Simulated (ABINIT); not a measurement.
## AlRh: band-structure run (part 3 of 3)

Continued. System: AlRh (Pm-3m, 2 atoms in the cell). Method: Kohn-Sham DFT of a periodic cell, r2SCAN, JTH PAW PBE v2.0, no spin polarisation (ABINIT 10.8.3); cutoff 517.02 eV, 9×9×9 k-mesh, fermi-dirac of 0.05 eV. The structure derives from a Materials Project entry.

Geometry of the input (Å; fractional positions):
```
2.9773  0.0000  0.0000
0.0000  2.9773  0.0000
0.0000  0.0000  2.9773
Rh 0.5000  0.5000  0.5000
Al 0.0000  0.0000  0.0000
```

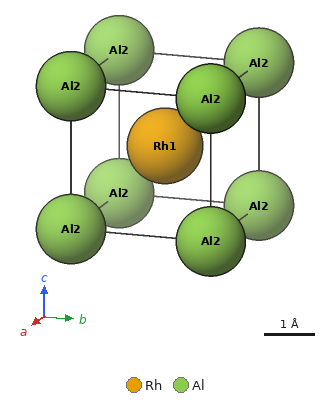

*The structure as given in the input (spheres-only view of the cell of the calculation, seen slightly off an axis; atoms are numbered from 1 in the order of the input). An atom can appear more than once, as a periodic image.*

The program's output, continued:
```
  6.6172E-01  8.2890E-01  8.2890E-01  8.4094E-01  1.0457E+00  1.3875E+00
  1.3875E+00  1.5094E+00
 Non-SCF case, kpt   26 (  0.44444  0.44444  0.44444), residuals and eigenvalues=
  6.66E-12  6.22E-12  9.01E-12  4.80E-12  2.18E-12  4.83E-12  7.52E-12  9.33E-12
  6.19E-12  6.99E-12  5.39E-12  6.26E-12  8.29E-12  3.86E-12  2.01E-12  2.59E-12
  3.26E-12  5.19E-06  1.31E-04  1.26E-04
 -2.4521E+00 -1.2469E+00 -1.2469E+00 -1.2469E+00  2.9713E-01  3.0460E-01
  3.0460E-01  5.0268E-01  5.0268E-01  5.9750E-01  6.2830E-01  6.5011E-01
  6.5011E-01  7.9872E-01  7.9872E-01  8.1576E-01  9.5880E-01  1.4830E+00
  1.4831E+00  1.5470E+00
 Non-SCF case, kpt   27 (  0.50000  0.50000  0.50000), residuals and eigenvalues=
  8.87E-12  9.62E-12  3.60E-12  5.69E-12  5.92E-12  2.47E-12  6.06E-12  5.35E-12
  3.35E-12  5.76E-12  4.71E-12  5.21E-12  8.99E-12  7.91E-12  4.00E-12  4.31E-12
  7.40E-12  1.47E-04  1.00E-02  3.58E-06
 -2.4521E+00 -1.2470E+00 -1.2470E+00 -1.2470E+00  3.0050E-01  3.0050E-01
  3.0050E-01  5.1491E-01  5.1491E-01  6.1531E-01  6.4282E-01  6.4282E-01
  6.4282E-01  7.8884E-01  7.8884E-01  7.8884E-01  9.2959E-01  1.5216E+00
  1.5357E+00  1.5735E+00
 Non-SCF case, kpt   28 (  0.42857  0.50000  0.42857), residuals and eigenvalues=
  2.43E-12  4.34E-12  1.26E-12  5.32E-12  4.36E-12  2.07E-12  8.31E-12  7.05E-12
  6.86E-12  1.62E-12  9.51E-12  1.86E-12  3.87E-12  3.28E-12  8.54E-12  7.80E-12
  7.92E-12  2.75E-04  4.91E-04  1.31E-03
 -2.4521E+00 -1.2471E+00 -1.2468E+00 -1.2468E+00  2.9641E-01  3.0449E-01
  3.0600E-01  4.9646E-01  5.0642E-01  6.1032E-01  6.1489E-01  6.3224E-01
  6.6771E-01  7.8858E-01  8.0944E-01  8.1961E-01  9.6108E-01  1.4710E+00
  1.4920E+00  1.5431E+00
 Non-SCF case, kpt   29 (  0.35714  0.50000  0.35714), residuals and eigenvalues=
  3.54E-12  2.36E-12  2.15E-12  5.10E-12  6.01E-12  1.92E-12  9.21E-12  2.90E-12
  3.41E-12  4.60E-12  6.89E-12  3.77E-12  6.75E-12  6.00E-12  2.54E-12  9.83E-12
  5.86E-12  6.79E-06  1.23E-04  7.51E-04
 -2.4522E+00 -1.2473E+00 -1.2461E+00 -1.2461E+00  2.8704E-01  3.1612E-01
  3.2026E-01  4.6217E-01  4.7486E-01  5.6882E-01  5.7094E-01  6.6927E-01
  7.2044E-01  7.8790E-01  8.2597E-01  8.8446E-01  1.0515E+00  1.3606E+00
  1.4095E+00  1.4503E+00
 Non-SCF case, kpt   30 (  0.28571  0.50000  0.28571), residuals and eigenvalues=
  3.37E-12  5.97E-12  6.19E-12  6.95E-12  1.20E-12  1.98E-12  2.73E-12  1.50E-12
  1.21E-12  3.15E-12  1.74E-12  1.85E-12  8.61E-12  1.26E-12  8.17E-12  5.76E-12
  5.22E-12  3.22E-10  1.08E-07  8.11E-07
 -2.4524E+00 -1.2476E+00 -1.2451E+00 -1.2450E+00  2.7776E-01  3.3247E-01
  3.3431E-01  4.2937E-01  4.3472E-01  5.2003E-01  5.5393E-01  7.2489E-01
  7.8077E-01  7.8709E-01  8.3302E-01  9.6139E-01  1.1732E+00  1.2439E+00
  1.3232E+00  1.3687E+00
 Non-SCF case, kpt   31 (  0.21429  0.50000  0.21429), residuals and eigenvalues=
  6.67E-12  3.66E-12  3.61E-12  9.49E-12  5.06E-12  4.36E-12  3.62E-12  9.80E-12
  6.21E-12  3.10E-12  7.13E-12  2.91E-12  4.83E-12  2.33E-12  4.11E-12  6.69E-12
  2.43E-11  2.83E-08  1.23E-08  8.50E-07
 -2.4526E+00 -1.2479E+00 -1.2440E+00 -1.2439E+00  2.7226E-01  3.1827E-01
  3.5685E-01  4.0273E-01  4.2787E-01  4.7584E-01  5.4685E-01  7.8661E-01
  7.9083E-01  8.3860E-01  8.4374E-01  1.0397E+00  1.1395E+00  1.2502E+00
  1.2974E+00  1.3088E+00
 Non-SCF case, kpt   32 (  0.14286  0.50000  0.14286), residuals and eigenvalues=
  5.74E-12  7.87E-12  3.63E-12  5.02E-12  5.39E-12  5.61E-12  2.89E-12  1.25E-12
  3.19E-12  7.60E-12  3.44E-12  6.72E-12  9.69E-12  9.83E-12  3.79E-12  5.11E-12
  2.60E-12  6.35E-10  1.89E-08  2.62E-08
 -2.4528E+00 -1.2482E+00 -1.2429E+00 -1.2429E+00  2.7151E-01  2.8785E-01
  3.8001E-01  3.8350E-01  4.3944E-01  4.4705E-01  5.4395E-01  7.8696E-01
  8.6121E-01  8.6595E-01  8.8486E-01  1.0553E+00  1.0894E+00  1.2121E+00
  1.2735E+00  1.2759E+00
 Non-SCF case, kpt   33 (  0.07143  0.50000  0.07143), residuals and eigenvalues=
  5.84E-12  7.31E-12  6.58E-12  9.00E-12  1.53E-12  9.30E-13  2.98E-12  1.64E-12
  3.77E-12  2.46E-12  5.29E-12  2.51E-12  5.91E-12  5.81E-12  6.68E-12  7.74E-12
  7.29E-12  1.67E-11  1.07E-09  3.78E-09
 -2.4529E+00 -1.2484E+00 -1.2422E+00 -1.2422E+00  2.6507E-01  2.7378E-01
  3.7197E-01  3.9815E-01  4.1438E-01  4.6454E-01  5.4363E-01  7.8816E-01
  8.9970E-01  9.1269E-01  9.3043E-01  9.9898E-01  1.0648E+00  1.1791E+00
  1.2309E+00  1.2671E+00
 Non-SCF case, kpt   34 (  0.00000  0.50000  0.00000), residuals and eigenvalues=
  4.44E-12  3.66E-12  7.69E-12  6.30E-12  4.69E-12  1.77E-12  2.89E-12  9.25E-12
  1.54E-12  1.31E-12  2.56E-12  6.74E-12  3.42E-12  2.19E-12  5.18E-12  5.09E-12
  3.62E-12  1.48E-09  1.24E-07  2.51E-09
 -2.4529E+00 -1.2484E+00 -1.2419E+00 -1.2419E+00  2.5701E-01  2.7532E-01
  3.6814E-01  4.0517E-01  4.0517E-01  4.7087E-01  5.4397E-01  7.8895E-01
  9.2143E-01  9.2143E-01  9.7876E-01  9.7876E-01  1.0250E+00  1.1349E+00
  1.2429E+00  1.2677E+00

Result for kinetic energy density :

--------------------------------------------------------------------------------
 Total kinetic energy density [Ha/Bohr^3]
)     Maximum=    1.0364E+00  at reduced coord.    0.5000    0.5000    0.6250
)     Minimum=    9.9671E-03  at reduced coord.    0.5000    0.0000    0.0000
   Integrated=    1.6142E+01
--------------------------------------------------------------------------------

--- !ResultsGS
iteration_state: {dtset: 2, }
comment   : Summary of ground state results
lattice_vectors:
- [  5.6263241,   0.0000000,   0.0000000, ]
- [  0.0000000,   5.6263241,   0.0000000, ]
- [  0.0000000,   0.0000000,   5.6263241, ]
lattice_lengths: [   5.62632,    5.62632,    5.62632, ]
lattice_angles: [ 90.000,  90.000,  90.000, ] # degrees, (23, 13, 12)
lattice_volume:   1.7810423E+02
convergence: {deltae:  0.000E+00, res2:  0.000E+00, residm:  9.986E-12, diffor:  0.000E+00, }
etotal    :  -9.61032324E+01
entropy   :   0.00000000E+00
fermie    :   5.29228126E-01
cartesian_stress_tensor: null
pressure_GPa: null
xred      :
- [  5.0000E-01,   5.0000E-01,   5.0000E-01, Rh]
- [  3.3870E-10,   3.3870E-10,   3.3870E-10, Al]
cartesian_forces: null
force_length_stats: {min: null, max: null, mean: null, }
...

 Integrated electronic density in atomic spheres:
 ------------------------------------------------
 Atom  Sphere_radius  Integrated_density
    1        2.21251         15.05395391
    2        1.90363          0.78451141

================================================================================

 ----iterations are completed or convergence reached----

 Mean square residual over all n,k,spin=   49.167E-13; max=  99.858E-13
 reduced coordinates (array xred) for    2 atoms
       0.500000000339      0.500000000339      0.500000000339
       0.000000000339      0.000000000339      0.000000000339

 cartesian coordinates (angstrom) at end:
    1      1.48866123500000     1.48866123500000     1.48866123500000
    2      0.00000000100842     0.00000000100842     0.00000000100842
 length scales=  5.626324053000  5.626324053000  5.626324053000 bohr
              =  2.977322467983  2.977322467983  2.977322467983 angstroms
 Eigenvalues (hartree) for nkpt=  34  k points:
 kpt#   1, nband= 20, wtk=  1.00000, kpt=  0.0000  0.0000  0.0000 (reduced coord)
  -2.45336   -1.24241   -1.24241   -1.24241    0.11121    0.34069    0.34069    0.46308
   0.46308    0.46308    0.72969    0.72969    0.72969    0.90200    0.90200    1.08502
   1.27527    1.27527    1.27527    1.34101
 kpt#   2, nband= 20, wtk=  1.00000, kpt=  0.0000  0.1000  0.0000 (reduced coord)
  -2.45331   -1.24299   -1.24236   -1.24236    0.11855    0.34297    0.34303    0.45599
   0.45599    0.46381    0.69102    0.74289    0.74289    0.88965    0.93280    1.10833
   1.24036    1.24036    1.27357    1.33050
 kpt#   3, nband= 20, wtk=  1.00000, kpt=  0.0000  0.2000  0.0000 (reduced coord)
  -2.45320   -1.24450   -1.24223   -1.24223    0.13999    0.34623    0.34940    0.43949
   0.43949    0.46572    0.62523    0.77775    0.77775    0.85934    0.97310    1.17063
   1.17063    1.18051    1.27065    1.30074
 kpt#   4, nband= 20, wtk=  1.00000, kpt=  0.0000  0.3000  0.0000 (reduced coord)
  -2.45307   -1.24636   -1.24207   -1.24207    0.17377    0.33954    0.35783    0.42205
   0.42205    0.46813    0.57351    0.82490    0.82586    0.82586    0.99895    1.09565
   1.09565    1.22892    1.26895    1.27197
 kpt#   5, nband= 20, wtk=  1.00000, kpt=  0.0000  0.4000  0.0000 (reduced coord)
  -2.45296   -1.24786   -1.24194   -1.24194    0.21686    0.31182    0.36518    0.40961
   0.40961    0.47011    0.54912    0.79869    0.88054    0.88054    1.01682    1.02496
   1.02496    1.16272    1.25037    1.26790
 kpt#   6, nband= 20, wtk=  1.00000, kpt=  0.0000  0.5000  0.0000 (reduced coord)
  -2.45292   -1.24843   -1.24190   -1.24190    0.25701    0.27532    0.36814    0.40517
   0.40517    0.47087    0.54397    0.78895    0.92143    0.92143    0.97876    0.97876
   1.02504    1.13485    1.24292    1.26770
 kpt#   7, nband= 20, wtk=  1.00000, kpt=  0.1000  0.5000  0.0000 (reduced coord)
  -2.45288   -1.24835   -1.24245   -1.24185    0.26488    0.27356    0.37185    0.40616
   0.40642    0.46497    0.54343    0.78692    0.87936    0.93819    0.95032    0.97338
   1.07252    1.16750    1.23276    1.27276
 kpt#   8, nband= 20, wtk=  1.00000, kpt=  0.2000  0.5000  0.0000 (reduced coord)
  -2.45277   -1.24817   -1.24391   -1.24172    0.26856    0.28698    0.38248    0.40977
   0.41017    0.45068    0.54114    0.77219    0.80390    0.94005    0.95900    0.98454
   1.14500    1.16429    1.21263    1.34883
 kpt#   9, nband= 20, wtk=  1.00000, kpt=  0.3000  0.5000  0.0000 (reduced coord)
  -2.45264   -1.24794   -1.24570   -1.24155    0.26179    0.31806    0.39866    0.41406
   0.41787    0.43488    0.53486    0.73418    0.74320    0.94088    0.96599    1.05199
   1.11898    1.19179    1.19554    1.31272
 kpt#  10, nband= 20, wtk=  1.00000, kpt=  0.4000  0.5000  0.0000 (reduced coord)
  -2.45254   -1.24776   -1.24714   -1.24142    0.25602    0.34723    0.41767    0.41814
   0.42328    0.42639    0.52208    0.68574    0.71658    0.92612    1.01405    1.07789
   1.12983    1.14648    1.18559    1.35910
 kpt#  11, nband= 20, wtk=  1.00000, kpt=  0.5000  0.5000  0.0000 (reduced coord)
  -2.45250   -1.24769   -1.24769   -1.24137    0.25378    0.35932    0.41908    0.41908
   0.43025    0.43025    0.51193    0.66867    0.70602    0.92050    1.06181    1.06181
   1.09315    1.18245    1.18245    1.30039
 kpt#  12, nband= 20, wtk=  1.00000, kpt=  0.4286  0.4286  0.0000 (reduced coord)
  -2.45254   -1.24745   -1.24743   -1.24143    0.25531    0.34768    0.41993    0.42044
   0.42111    0.42331    0.52438    0.67923    0.72182    0.92559    1.01800    1.07286
   1.13269    1.14896    1.18259    1.35965
 kpt#  13, nband= 20, wtk=  1.00000, kpt=  0.3571  0.3571  0.0000 (reduced coord)
  -2.45266   -1.24677   -1.24670   -1.24157    0.24805    0.33125    0.40071    0.41229
   0.42284    0.42687    0.55254    0.68286    0.77797    0.92776    0.98563    1.07710
   1.10411    1.18392    1.21434    1.26857
 kpt#  14, nband= 20, wtk=  1.00000, kpt=  0.2857  0.2857  0.0000 (reduced coord)
  -2.45283   -1.24576   -1.24564   -1.24178    0.21514    0.33904    0.38057    0.40501
   0.42857    0.43540    0.58800    0.68231    0.83868    0.89263    0.99416    1.08212
   1.13586    1.18349    1.18855    1.25300
 kpt#  15, nband= 20, wtk=  1.00000, kpt=  0.2143  0.2143  0.0000 (reduced coord)
  -2.45302   -1.24459   -1.24447   -1.24201    0.17446    0.35061    0.36353    0.41153
   0.43747    0.44517    0.62811    0.68568    0.83446    0.87363    1.05668    1.06534
   1.13700    1.19948    1.22117    1.23244
 kpt#  16, nband= 20, wtk=  1.00000, kpt=  0.1429  0.1429  0.0000 (reduced coord)
  -2.45319   -1.24349   -1.24341   -1.24222    0.14053    0.34860    0.35092    0.43462
   0.44859    0.45427    0.67082    0.69790    0.78082    0.89221    0.98814    1.14617
   1.16785    1.21374    1.21956    1.26767
 kpt#  17, nband= 20, wtk=  1.00000, kpt=  0.0714  0.0714  0.0000 (reduced coord)
  -2.45331   -1.24270   -1.24267   -1.24236    0.11870    0.34306    0.34326    0.45542
   0.45876    0.46074    0.71048    0.71793    0.74334    0.90127    0.92794    1.10741
   1.23374    1.24986    1.27819    1.29529
 kpt#  18, nband= 20, wtk=  1.00000, kpt=  0.0000  0.0000  0.0000 (reduced coord)
  -2.45336   -1.24241   -1.24241   -1.24241    0.11121    0.34069    0.34069    0.46308
   0.46308    0.46308    0.72969    0.72969    0.72969    0.90200    0.90200    1.08502
   1.27527    1.27527    1.27527    1.34101
 kpt#  19, nband= 20, wtk=  1.00000, kpt=  0.0556  0.0556  0.0556 (reduced coord)
  -2.45332   -1.24258   -1.24256   -1.24256    0.11801    0.34297    0.34297    0.45747
   0.45928    0.45928    0.72143    0.72143    0.72833    0.91468    0.91468    1.10511
   1.24450    1.24450    1.28128    1.28814
 kpt#  20, nband= 20, wtk=  1.00000, kpt=  0.1111  0.1111  0.1111 (reduced coord)
  -2.45320   -1.24304   -1.24297   -1.24297    0.13789    0.34956    0.34956    0.44305
   0.44801    0.44801    0.70396    0.70396    0.72673    0.94633    0.94633    1.15432
   1.18956    1.18956    1.19458    1.29927
 kpt#  21, nband= 20, wtk=  1.00000, kpt=  0.1667  0.1667  0.1667 (reduced coord)
  -2.45303   -1.24373   -1.24360   -1.24360    0.16899    0.35914    0.35914    0.42633
   0.43115    0.43115    0.68791    0.68791    0.72750    0.98158    0.98158    1.08007
   1.13828    1.13828    1.24396    1.32921
 kpt#  22, nband= 20, wtk=  1.00000, kpt=  0.2222  0.2222  0.2222 (reduced coord)
  -2.45282   -1.24451   -1.24436   -1.24436    0.20723    0.36530    0.36530    0.41648
   0.41753    0.41753    0.67774    0.67774    0.72846    0.98071    0.98071    0.98551
   1.13540    1.13540    1.32615    1.37106
 kpt#  23, nband= 20, wtk=  1.00000, kpt=  0.2778  0.2778  0.2778 (reduced coord)
  -2.45260   -1.24531   -1.24517   -1.24517    0.24463    0.35461    0.35461    0.42436
   0.42436    0.42485    0.67250    0.67250    0.72176    0.90989    0.93259    0.93259
   1.19636    1.19636    1.28426    1.42472
 kpt#  24, nband= 20, wtk=  1.00000, kpt=  0.3333  0.3333  0.3333 (reduced coord)
  -2.45239   -1.24601   -1.24591   -1.24591    0.27177    0.33451    0.33451    0.44735
   0.44735    0.46146    0.66863    0.66863    0.69731    0.86377    0.87636    0.87636
   1.16284    1.28551    1.28551    1.47652
 kpt#  25, nband= 20, wtk=  1.00000, kpt=  0.3889  0.3889  0.3889 (reduced coord)
  -2.45222   -1.24656   -1.24651   -1.24651    0.28779    0.31647    0.31647    0.47597
   0.47597    0.52408    0.65979    0.66172    0.66172    0.82890    0.82890    0.84094
   1.04571    1.38746    1.38747    1.50945
 kpt#  26, nband= 20, wtk=  1.00000, kpt=  0.4444  0.4444  0.4444 (reduced coord)
  -2.45212   -1.24691   -1.24690   -1.24690    0.29713    0.30460    0.30460    0.50268
   0.50268    0.59750    0.62830    0.65011    0.65011    0.79872    0.79872    0.81576
   0.95880    1.48296    1.48309    1.54696
 kpt#  27, nband= 20, wtk=  1.00000, kpt=  0.5000  0.5000  0.5000 (reduced coord)
  -2.45208   -1.24704   -1.24704   -1.24704    0.30050    0.30050    0.30050    0.51491
   0.51491    0.61531    0.64282    0.64282    0.64282    0.78884    0.78884    0.78884
   0.92959    1.52162    1.53570    1.57351
 kpt#  28, nband= 20, wtk=  1.00000, kpt=  0.4286  0.5000  0.4286 (reduced coord)
  -2.45212   -1.24710   -1.24680   -1.24678    0.29641    0.30449    0.30600    0.49646
   0.50642    0.61032    0.61489    0.63224    0.66771    0.78858    0.80944    0.81961
   0.96108    1.47104    1.49205    1.54308
 kpt#  29, nband= 20, wtk=  1.00000, kpt=  0.3571  0.5000  0.3571 (reduced coord)
  -2.45224   -1.24728   -1.24612   -1.24607    0.28704    0.31612    0.32026    0.46217
   0.47486    0.56882    0.57094    0.66927    0.72044    0.78790    0.82597    0.88446
   1.05147    1.36061    1.40950    1.45029
 kpt#  30, nband= 20, wtk=  1.00000, kpt=  0.2857  0.5000  0.2857 (reduced coord)
  -2.45240   -1.24756   -1.24512   -1.24504    0.27776    0.33247    0.33431    0.42937
   0.43472    0.52003    0.55393    0.72489    0.78077    0.78709    0.83302    0.96139
   1.17321    1.24395    1.32320    1.36865
 kpt#  31, nband= 20, wtk=  1.00000, kpt=  0.2143  0.5000  0.2143 (reduced coord)
  -2.45259   -1.24786   -1.24397   -1.24390    0.27226    0.31827    0.35685    0.40273
   0.42787    0.47584    0.54685    0.78661    0.79083    0.83860    0.84374    1.03966
   1.13948    1.25024    1.29740    1.30884
 kpt#  32, nband= 20, wtk=  1.00000, kpt=  0.1429  0.5000  0.1429 (reduced coord)
  -2.45276   -1.24815   -1.24292   -1.24287    0.27151    0.28785    0.38001    0.38350
   0.43944    0.44705    0.54395    0.78696    0.86121    0.86595    0.88486    1.05531
   1.08938    1.21209    1.27347    1.27592
 kpt#  33, nband= 20, wtk=  1.00000, kpt=  0.0714  0.5000  0.0714 (reduced coord)
  -2.45288   -1.24835   -1.24217   -1.24215    0.26507    0.27378    0.37197    0.39815
   0.41438    0.46454    0.54363    0.78816    0.89970    0.91269    0.93043    0.99898
   1.06476    1.17909    1.23090    1.26709
 kpt#  34, nband= 20, wtk=  1.00000, kpt=  0.0000  0.5000  0.0000 (reduced coord)
  -2.45292   -1.24843   -1.24190   -1.24190    0.25701    0.27532    0.36814    0.40517
   0.40517    0.47087    0.54397    0.78895    0.92143    0.92143    0.97876    0.97876
   1.02504    1.13485    1.24292    1.26770

== END DATASET(S) ==============================================================
================================================================================

 -outvars: echo values of variables after computation  --------
            acell      5.6263240530E+00  5.6263240530E+00  5.6263240530E+00 Bohr
           etotal1    -9.6103232397E+01
            fcart1    -0.0000000000E+00 -0.0000000000E+00 -0.0000000000E+00
                      -0.0000000000E+00 -0.0000000000E+00 -0.0000000000E+00
           strten1    -2.2129134823E-05 -2.2129134823E-05 -2.2129134823E-05
                       0.0000000000E+00  0.0000000000E+00  0.0000000000E+00
           xangst      1.4886612350E+00  1.4886612350E+00  1.4886612350E+00
                       1.0084232889E-09  1.0084232889E-09  1.0084232889E-09
             xred      5.0000000034E-01  5.0000000034E-01  5.0000000034E-01
                       3.3870140026E-10  3.3870140026E-10  3.3870140026E-10
 Calculation completed.
```

Summary:

- outcome: converged
- space group (tolerance 0.01 Å): Pm-3m (221)
- electrons treated: 20
- free energy: −2615.1022 eV
- Fermi energy: 14.401 eV
- gap on the k-point mesh: none (metallic)
- pressure: 0.65 GPa
- largest force (length of the vector): under 0.001 eV/Å
- hardware: 1 thread of Arm Neoverse V1, 24 GiB of memory available, shared host
- wall time: 67 s
- peak memory: 0.12 GiB
